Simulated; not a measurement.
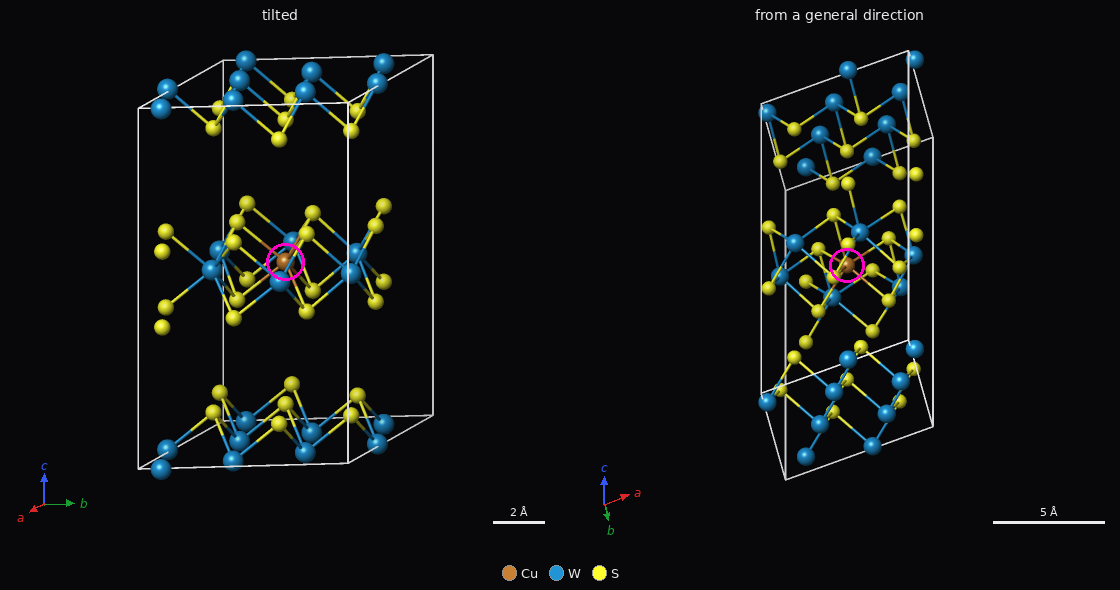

Ball-and-stick drawing of the structure, looking slightly off an axis and from a general direction. Lines trace the edges of the supercell. The host is WS2, in a cell of 42 sites, and the cell is neutral. A ring marks the defect's site.

Q: What imperfection does the supercell contain?

A: Copper on a tungsten site (a substitutional impurity). It is bonded to six S in a trigonal prismatic arrangement at about 2.5 Å. Not all metal-metal contacts are counted.

Electronic-structure method: DFT PBE, scalar-relativistic, plane waves, PAW. Parameters: a 420 eV plane-wave basis, a 2×2×2 sampling of the Brillouin zone, Gaussian smearing of 0.01 eV, collinear spins.

Q: Is the defect spin-polarised?

A: Yes, 1.5 μB in the cell.

The atoms were relaxed in the host's cell with the program, DFT PBE, scalar-relativistic, plane waves, PAW.

The PBE relaxation behind this (42 atoms in its input) took 2.6 min on 4 threads of Arm Neoverse V1, with a peak memory of 4.2 GiB. The machine was shared with other jobs. The program was a development build.
